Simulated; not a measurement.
Geometry relaxation of Si$_{12}$F (charge −1) (part 2 of 2)

Si$_{12}$F (defect cell, 13 atoms in the cell, total charge −1); DFT PBE, scalar-relativistic, plane waves, PAW, no spin polarisation; cutoff 420 eV, 3×3×3 k-mesh, Gaussian smearing of 0.02 eV. The structure derives from a Materials Project entry. It belongs to a series of runs on one base structure; here: F interstitial, charge -1, atoms relaxed at the host's cell.

Geometry of the input (Å; fractional positions):
```
0.0000  0.0000  -6.3650
5.7769  3.3353  0.0000
0.0000  -6.6706  0.0000
Si 0.9348  0.3300  0.3300
Si 0.9348  0.0000  0.6700
Si 0.9348  0.6700  0.0000
Si 0.4344  0.6630  0.6630
Si 0.4344  0.3370  0.0000
Si 0.4344  1.0000  0.3370
Si 0.5652  0.3300  0.3300
Si 0.5652  0.0000  0.6700
Si 0.5652  0.6700  0.0000
Si 0.0656  0.6630  0.6630
Si 0.0656  0.3370  0.0000
Si 0.0656  1.0000  0.3370
F  0.7500  0.0000  0.0000
```

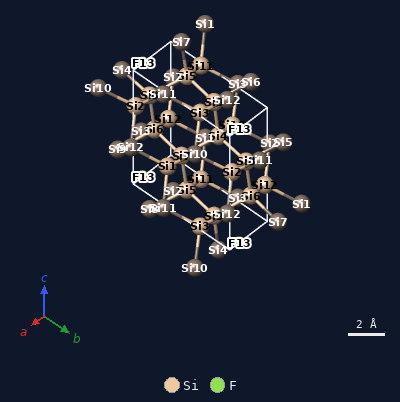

The geometry at step 2 of the log (ball-and-stick view of the cell of the calculation, seen slightly off an axis; neighbours outside the cell are drawn fainter; atoms are numbered from 1 in the order of the input).

Output, continued:
```
--- Forces (eV/Å), atoms counted from 1 ---
  atom   1  Si     0.00032443    -0.00018731    -0.00119772
  atom   2  Si    -0.00000000     0.00037461    -0.00119772
  atom   3  Si    -0.00032443    -0.00018731    -0.00119772
  atom   4  Si    -0.00009439     0.00005450    -0.00080101
  atom   5  Si     0.00009439     0.00005450    -0.00080101
  atom   6  Si     0.00000000    -0.00010899    -0.00080101
  atom   7  Si     0.00032443    -0.00018731     0.00119772
  atom   8  Si    -0.00000000     0.00037461     0.00119772
  atom   9  Si    -0.00032443    -0.00018731     0.00119772
  atom  10  Si    -0.00009439     0.00005450     0.00080101
  atom  11  Si     0.00009439     0.00005450     0.00080101
  atom  12  Si     0.00000000    -0.00010899     0.00080101
  atom  13  F      0.00000000     0.00000000    -0.00000000
  max |Σ_I F_I| component: 1.39e-16 eV/Å
--- Charged-cell corrections in eV (Makov–Payne, q = -1.000 e, ε = [12.618, 12.618, 13.707]) ---
  F (periodic)     = -8430.615689  (uncorrected; the corrections below are reported, never added to it)
  E_corr1          = +0.253657  (monopole, q²α_M/2ε̄L, of the cell on which ε is isotropic)
  F Makov-Payne    = -8430.362032  (F + E_corr1; no measured alignment; for a localised charge, not one spread in a band: unchecked)
  no potential alignment in this run, which stands beside a crystal: run the host's input off dft write-host-input, and read the two finished runs by dft place-levels (neither reads a slab, a wire or a sheet, whose cell leaves a vacuum)
--- Band table (eV; the first three rows and the last of 6) ---
  k-point 0: bands = ["-16.5159", "-5.4252", "-3.4075", "-2.7435", "-2.7435", "-2.4718", "-2.4718", "-0.5137", "-0.0225", "-0.0225", "0.0050", "0.0050", "1.1816", "1.3053", "1.3053", "1.3797", "1.9222", "2.9571", "2.9571", "3.2322", "4.1581", "4.1581", "4.6799", "5.0674", "5.0674", "6.1496", "6.5598", "6.5598", "7.2858", "7.4880", "8.2630", "8.8639", "8.8639", "9.0654", "9.8759", "10.6506", "10.6506", "11.8084", "11.8084", "11.8463", "11.8463"]
  k-point 1: bands = ["-16.5156", "-5.0567", "-3.9612", "-3.4460", "-2.9747", "-1.8801", "-1.7051", "-1.2175", "-0.9299", "-0.4525", "0.3169", "0.8838", "1.1442", "1.7985", "2.1505", "2.2787", "2.4524", "2.8270", "3.2644", "3.6139", "3.6817", "4.3317", "4.3702", "4.5588", "4.7059", "4.9042", "5.6601", "5.8241", "8.0029", "8.2535", "8.6736", "8.8904", "9.2159", "9.3463", "9.9239", "10.1129", "10.1334", "10.4453", "10.5157", "10.7775", "10.9032"]
  k-point 2: bands = ["-16.5154", "-4.4334", "-4.4334", "-4.1093", "-2.2772", "-2.0446", "-2.0446", "-1.0429", "-1.0429", "-0.6581", "0.9464", "0.9464", "1.3827", "1.9748", "2.1644", "2.1644", "2.4151", "2.4151", "3.1380", "3.7746", "4.1993", "4.1993", "4.5965", "4.9028", "4.9028", "5.3798", "5.3874", "5.3874", "7.2813", "7.2813", "7.8087", "9.1144", "9.1144", "9.6396", "9.6638", "9.6779", "9.6779", "9.9962", "9.9962", "10.3815", "10.4588"]
  k-point 5: bands = ["-16.5153", "-4.0902", "-4.0902", "-3.8523", "-3.1021", "-3.1021", "-2.9470", "-0.1339", "-0.1339", "0.0157", "0.9741", "0.9741", "0.9868", "1.7819", "1.7819", "2.1707", "3.0142", "3.0142", "3.2453", "4.0642", "4.3715", "4.3715", "4.7066", "4.7066", "4.8195", "4.9596", "5.3386", "5.3386", "7.1874", "7.1874", "7.6892", "8.2849", "8.2849", "8.6581", "8.6581", "8.8095", "9.3636", "10.3921", "10.3921", "10.8052", "10.8119"]
--- Relaxed structure (3 steps of the walk, 3 accepted, 0 SCFs on fresh bases) ---
  F+E_penalty+E_count = -8430.61568912 eV   max|allowed force component| = 1.198e-3 eV/Å
  atoms:
    - { symbol: Si, position: [0.9365117412974272, 0.3311649078448188, 0.33116490784481883] }
    - { symbol: Si, position: [0.9365117412974272, -2.3373598786499575e-19, 0.6688350921551813] }
    - { symbol: Si, position: [0.9365117412974272, 0.6688350921551812, 0.0] }
    - { symbol: Si, position: [0.4360169778034422, 0.6638023740781415, 0.6638023740781415] }
    - { symbol: Si, position: [0.4360169778034422, 0.33619762592185853, -2.7755575615628914e-17] }
    - { symbol: Si, position: [0.4360169778034422, 1.0000000000000002, 0.33619762592185864] }
    - { symbol: Si, position: [0.5634882587025732, 0.3311649078448188, 0.33116490784481883] }
    - { symbol: Si, position: [0.5634882587025732, -1.644135269406854e-19, 0.6688350921551813] }
    - { symbol: Si, position: [0.5634882587025732, 0.6688350921551812, 0.0] }
    - { symbol: Si, position: [0.06398302219655794, 0.6638023740781415, 0.6638023740781415] }
    - { symbol: Si, position: [0.06398302219655794, 0.33619762592185853, -2.7755575615628914e-17] }
    - { symbol: Si, position: [0.06398302219655794, 1.0000000000000002, 0.33619762592185864] }
    - { symbol: F, position: [0.7500000000000002, -4.606657227734259e-21, 1.2699818702386929e-20] }
```

Trajectory as extended XYZ (Å, eV, eV/Å), 3 frames, from step=1 to step=3:
```
13
Lattice="0.0000 0.0000 -6.3650 5.7769 3.3353 0.0000 0.0000 -6.6706 0.0000" Properties=species:S:1:pos:R:3:forces:R:3 step=1 energy=-8430.59611
Si    1.9062   -1.1005   -5.9501    0.0451  -0.0261  -0.2974
Si    0.0000   -4.4695   -5.9501    0.0000   0.0521  -0.2974
Si    3.8707    2.2348   -5.9501   -0.0451  -0.0261  -0.2974
Si    3.8301   -2.2113   -2.7648   -0.0022   0.0013  -0.2816
Si    1.9469    1.1240   -2.7648    0.0022   0.0013  -0.2816
Si    5.7769    1.0873   -2.7648    0.0000  -0.0025  -0.2816
Si    1.9062   -1.1005   -3.5974    0.0451  -0.0261   0.2974
Si    0.0000   -4.4695   -3.5974    0.0000   0.0521   0.2974
Si    3.8707    2.2348   -3.5974   -0.0451  -0.0261   0.2974
Si    3.8301   -2.2113   -0.4177   -0.0022   0.0013   0.2816
Si    1.9469    1.1240   -0.4177    0.0022   0.0013   0.2816
Si    5.7769    1.0873   -0.4177    0.0000  -0.0025   0.2816
F     0.0000    0.0000   -4.7738    0.0000   0.0000   0.0000
13
Lattice="0.0000 0.0000 -6.3650 5.7769 3.3353 0.0000 0.0000 -6.6706 0.0000" Properties=species:S:1:pos:R:3:forces:R:3 step=2 energy=-8430.61458
Si    1.9111   -1.1034   -5.9585    0.0161  -0.0093  -0.0666
Si    0.0000   -4.4638   -5.9585    0.0000   0.0186  -0.0666
Si    3.8658    2.2319   -5.9585   -0.0161  -0.0093  -0.0666
Si    3.8338   -2.2134   -2.7727   -0.0052   0.0030  -0.0657
Si    1.9432    1.1219   -2.7727    0.0052   0.0030  -0.0657
Si    5.7769    1.0915   -2.7727    0.0000  -0.0060  -0.0657
Si    1.9111   -1.1034   -3.5890    0.0161  -0.0093   0.0666
Si    0.0000   -4.4638   -3.5890    0.0000   0.0186   0.0666
Si    3.8658    2.2319   -3.5890   -0.0161  -0.0093   0.0666
Si    3.8338   -2.2134   -0.4098   -0.0052   0.0030   0.0657
Si    1.9432    1.1219   -0.4098    0.0052   0.0030   0.0657
Si    5.7769    1.0915   -0.4098    0.0000  -0.0060   0.0657
F     0.0000    0.0000   -4.7738    0.0000   0.0000   0.0000
13
Lattice="0.0000 0.0000 -6.3650 5.7769 3.3353 0.0000 0.0000 -6.6706 0.0000" Properties=species:S:1:pos:R:3:forces:R:3 step=3 energy=-8430.61569
Si    1.9131   -1.1045   -5.9609    0.0003  -0.0002  -0.0012
Si    0.0000   -4.4615   -5.9609    0.0000   0.0004  -0.0012
Si    3.8638    2.2308   -5.9609   -0.0003  -0.0002  -0.0012
Si    3.8347   -2.2140   -2.7753   -0.0001   0.0001  -0.0008
Si    1.9422    1.1213   -2.7753    0.0001   0.0001  -0.0008
Si    5.7769    1.0927   -2.7753    0.0000  -0.0001  -0.0008
Si    1.9131   -1.1045   -3.5866    0.0003  -0.0002   0.0012
Si    0.0000   -4.4615   -3.5866    0.0000   0.0004   0.0012
Si    3.8638    2.2308   -3.5866   -0.0003  -0.0002   0.0012
Si    3.8347   -2.2140   -0.4073   -0.0001   0.0001   0.0008
Si    1.9422    1.1213   -0.4073    0.0001   0.0001   0.0008
Si    5.7769    1.0927   -0.4073    0.0000  -0.0001   0.0008
F     0.0000    0.0000   -4.7738    0.0000   0.0000   0.0000
```

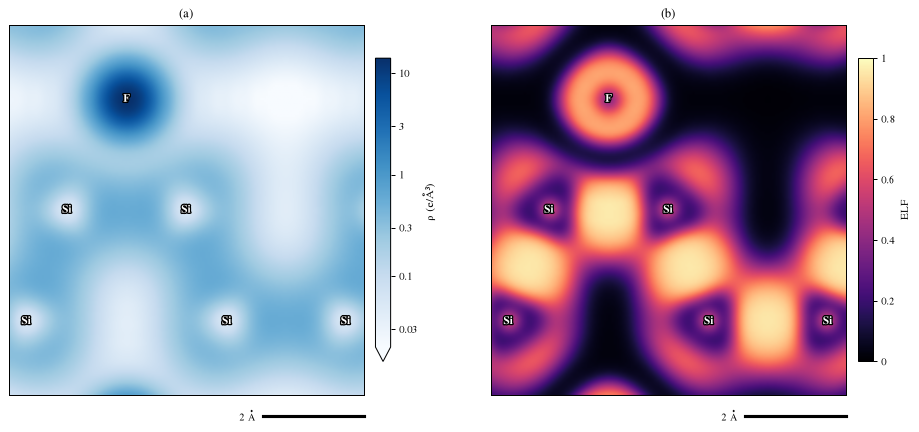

(a) valence pseudo-density; (b) electron localisation function on the (001) plane of the calculation cell. The section cuts through Si and F sites. Si–Si (2.37 Å): ρ is about 0.57 e/Å³ halfway, a local maximum along the line; the ELF peaks at about 0.95 between the atoms, which marks localised, shared-pair bonding. Away from the nuclei the density in this plane falls to 0.02 e/Å³ at its lowest. In a PAW calculation such maps are meaningful between the atoms, not at the nuclei.

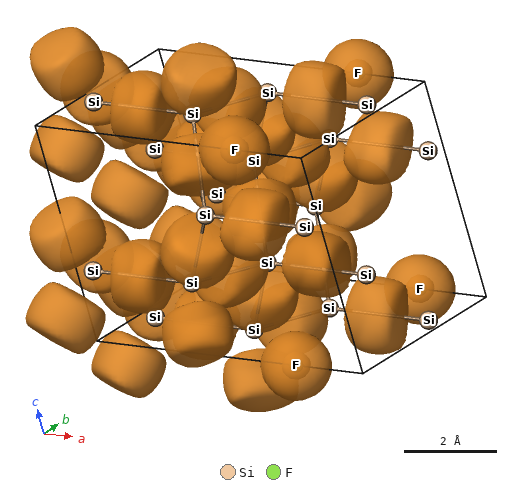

Isosurface of the electron localisation function at 0.7 (orange), seen slightly off an axis. Only the valence region is drawn (cores and ρ < 0.01 e/Å³ removed). Sticks mark near contacts. The outline is the calculation cell. Values along some short contacts: Si–Si (2.36 Å): the ELF peaks at about 0.95 between the atoms, which marks a covalent bond.

A run of the PBE relaxation behind this (13 atoms in its input) needed 4.4 s (wall time) on 4 threads of Arm Neoverse V2, with a peak memory of 0.53 GiB. The command was `dft run input.yaml --threads 4 --pin off --max-ram 10240MiB --backend cpu --events-out ev --progress --plain --runs-dir out`. The machine was shared, and the program was a development build.
